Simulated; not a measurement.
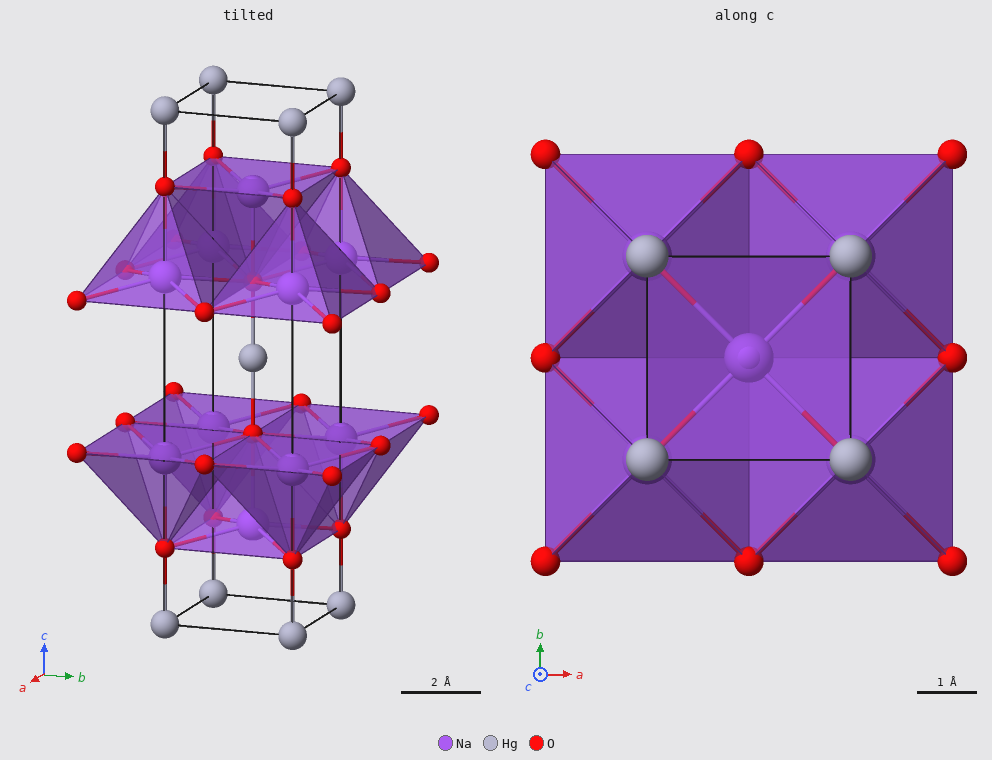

Shown here is a polyhedral view of the crystal, taken slightly off an axis and along the c axis. The conventional unit cell is drawn as a box. Some atoms of the next cells are drawn as well.

Na₂HgO₂, space group I4/mmm (No. 139), a = 3.469 Å, b = 3.469 Å, c = 13.436 Å, α = 90.00°, β = 90.00°, γ = 90.00°. The structure comes from a structure as deposited in the Crystallography Open Database. Earlier steps of the study may have refined or changed the cell and positions. The program was used for an electronic-structure calculation on it.

This one geometry was computed with an electronic-structure code (DFT, plane waves, PAW) at four levels of theory: r2SCAN, PBEsol, PBE with spin-orbit coupling and PBE.

Question: Which level gives the highest pressure at this volume, and what does that say about its equilibrium volume?

Answer: Highest: PBE with spin-orbit coupling (-0.3 GPa) and PBE (0.0 GPa), which points to the largest equilibrium volume. Lowest, with the smallest volume: r2SCAN (-2.8 GPa) and PBEsol (-2.8 GPa). Levels within 0.5 GPa of each other can't be told apart.

Question: How does the band gap change with the level of theory?

Answer: PBEsol: a gap of 1.72 eV, indirect; PBE with spin-orbit coupling: a gap of 1.77 eV, indirect; PBE: a gap of 1.79 eV, indirect; r2SCAN: a gap of 2.19 eV, indirect.

Question: Collect the results in a table.

Answer:
| level | cutoff (eV) | k-mesh of the run's cell | gap (eV) | pressure (GPa) |
| --- | --- | --- | --- | --- |
| r2SCAN | 500 | 12×12×12 | 2.19 | -2.8 |
| PBEsol | 420 | 12×12×12 | 1.72 | -2.8 |
| PBE with spin-orbit coupling | 420 | 12×12×12 | 1.77 | -0.3 |
| PBE | 420 | 12×12×12 | 1.79 | 0.0 |

Gaps are taken on the k-mesh or band path of each run.

Wall times with 5 atoms in the input: PBEsol single point, 56 s; PBE single point, 56 s; PBE single point with spin-orbit coupling, 89 s; r2SCAN single point, 95 s. They ran on one thread of AMD EPYC 9R45 (Zen 5). Launch command: `dft run input.yaml --threads 1 --pin off --max-ram 2560MiB --backend cpu --events-out ev --progress --plain --runs-dir out`. The times give a sense of scale, and aren't a controlled comparison. The hosts were shared, and the program was a development build.
